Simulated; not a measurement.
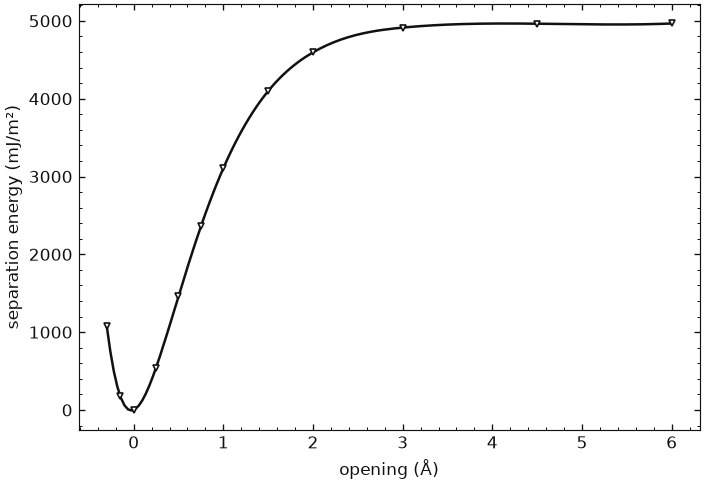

Plotted: separation energy against opening.

How it was computed, with an electronic-structure code: rigid opening of a crystal across a plane by lengthening cell vector c along the normal, one cut a cell, unrelaxed, by plane-wave density functional theory with PAW datasets, free energies less that of the undisturbed cell; scalar-relativistic. Level: PBEsol, no spin polarisation.

### For which of these solids was it computed?
A. Rh, Fm-3m (No. 225), 13.8 Å³/atom
B. Al₃Cu, Pm-3m (No. 221), 14.7 Å³/atom
C. W₂N₃, Cm (No. 8), 10.8 Å³/atom

A, Rh: separation energy from 0.0 mJ/m² to 4966.1 mJ/m². The others give: Al₃Cu, separation energy from 0.0 mJ/m² to 2312.9 mJ/m²; W₂N₃, separation energy from 0.0 mJ/m² to 7086.1 mJ/m².

For Rh, limits of the calculation: reference crystal is not relaxed.

Time and hardware: 21 of the runs behind this (PBEsol single point; inputs of 6 to 20 atoms) needed 17 s to 5 min of wall time each (median 34 s), on 2 threads of Arm Neoverse V1 or Arm Neoverse V2. The hosts were shared, so the times are rough. The program was a development build.
